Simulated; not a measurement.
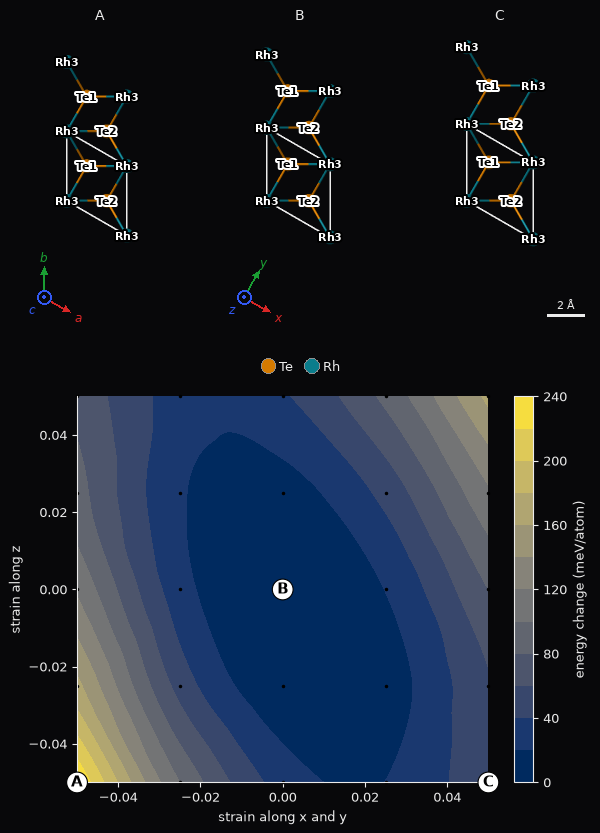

Energy scan for crystalline TeRh (P6_3/mmc), in which the cell is strained equally along x and y and separately along z, with the atoms kept at their fractional coordinates. x, y and z are the Cartesian axes of the input. The map is interpolated between the computed points (dots). The lettered frames are marked on it. Style: ball-and-stick. Shown: the cell of the calculation, repeated 1 × 2 × 1 with one cell outlined, along the c axis.

Method: DFT PBEsol, scalar-relativistic, plane waves, PAW. Settings: plane-wave cutoff 420 eV; k-point mesh 12 × 12 × 8; occupations gaussian; smearing width 0.15 eV; no spin polarisation. Energies (free energies at the smearing named) are counted from the cell as listed in its source, which wasn't relaxed.

Question: What does the map show?

Answer: In pairs of (strain along x and y; strain along z): the lowest computed point lies at (0.000, 0.000) (0.0 meV/atom), the highest at (−0.050, −0.050) (238.9 meV/atom). The valley is tilted: raising the in-plane strain is made harder by raising the strain along z. Over the ranges scanned the energy rises more along the first axis, the in-plane strain. The pressure runs from −14.7 GPa at (0.050, 0.050) to 32.4 GPa at (−0.050, −0.050). The frames lie at A (−0.050, −0.050): 238.9 meV/atom, B (0.000, 0.000): 0.0 meV/atom, C (0.050, −0.050): 54.5 meV/atom.

Run times: 24 of the runs behind this (PBEsol single point; inputs of 4 atoms) took 13 to 24 s of wall time each (median 15 s), on one thread of Arm Neoverse V1. Launch command: `dft run input.yaml --threads 1 --pin off --max-ram 2560MiB --backend cpu --events-out ev --progress --plain --runs-dir out`. The hosts were shared with other jobs. The program was a development build.
